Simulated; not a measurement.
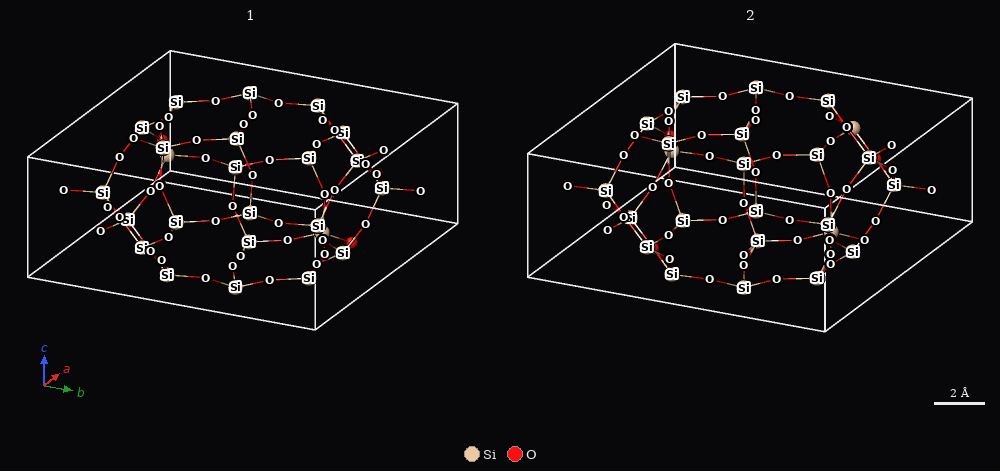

Two geometries of crystalline SiO2 (set up in I4/mmm): one is the relaxed structure, the other was perturbed away from it. A ball-and-stick model of the conventional cell (2 times the calculation's cell), seen from a free direction. Lengths and directions refer to the drawn axes.

The calculation used DFT LDA, scalar-relativistic, plane waves, PAW. (plane-wave cutoff 420 eV; k-point mesh 6 × 6 × 6; occupations gaussian; smearing width 0.02 eV; no spin polarisation)

Q: Which one is perturbed?

A: Structure 2 is the perturbed one. The volume is changed by +10.0 %. The cell's shape and the atoms are relaxed at that volume. It costs 39.1 meV per atom. Pressure: 0.0 GPa before, −7.3 GPa after. Cell: a = b 12.994 → 13.436 Å (+3.4 %), c 5.233 → 5.384 Å (+2.9 %). Volume +10.0 %. The largest moves relative to the cell, 0.20 Å, are those of O atoms. Largest moves by element: O 0.20 Å, Si 0.06 Å. Among the bonded contacts that change: O–Si 1.604 → 1.632 to 1.637 Å. The space group stays I4/mmm (No. 139).

Wall times with 24 atoms in the input: LDA single point, 2.5 min; LDA fixed-volume relaxation, 4 min. They ran on 4 threads of Intel Xeon at 2.7 GHz. Each time covers all that its run computed. The hosts were shared with other jobs. The program was a development build.
